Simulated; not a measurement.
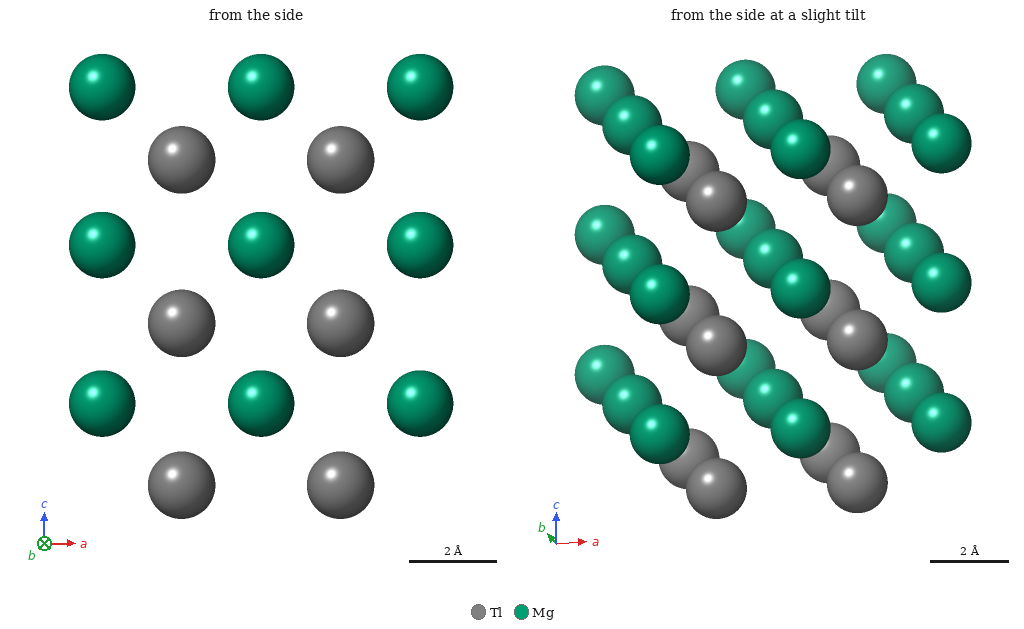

A spheres-only picture of a periodic slab, seen from the side and from the side at a slight tilt. The surface normal points up in side views; the vacuum is left out. 2×2 cells are drawn in the plane, with atoms at the edges repeated.

The cell holds 3 Mg, 3 Tl. The slab was cut from bulk MgTl (Pm-3m).

Which elements lie outermost on each side?

Answer. The top face ends in Mg, the bottom face in Tl. The faces differ, so the slab can carry a dipole.

Give the thickness from the bottom atom to the top atom.

Answer. About 9 Å from the lowest to the highest atom.

How are the atomic planes stacked?

Answer. Six planes: Mg / Tl / Mg / Tl / Mg / Tl.

Index the surface.

Answer. (1 0 0).

Computational set-up: unnamed code, DFT PBE, scalar-relativistic, plane waves, PAW, plane-wave cutoff 420 eV, Brillouin-zone sampling on a 9×9×1 mesh, Gaussian smearing of 0.1 eV, no spin polarisation.

What is the work function on either side?

Answer. 3.57 eV at the top and 3.85 eV at the bottom.

Source of the structure: a structure as deposited in the Crystallography Open Database, from which, or from its relaxed cell, a slab was cut. The atoms were relaxed in a fixed cell with the program, DFT PBE, scalar-relativistic, plane waves, PAW.

Run time: the PBE relaxation behind this (6 atoms in its input) took 41 s of wall time on 2 threads of Arm Neoverse V1, with a peak memory of 0.56 GiB. Command: `dft run input.yaml --threads 2 --pin off --max-ram 5632MiB --backend cpu --events-out ev --progress --plain --runs-dir out`. The host was shared with other jobs. The program was a development build.
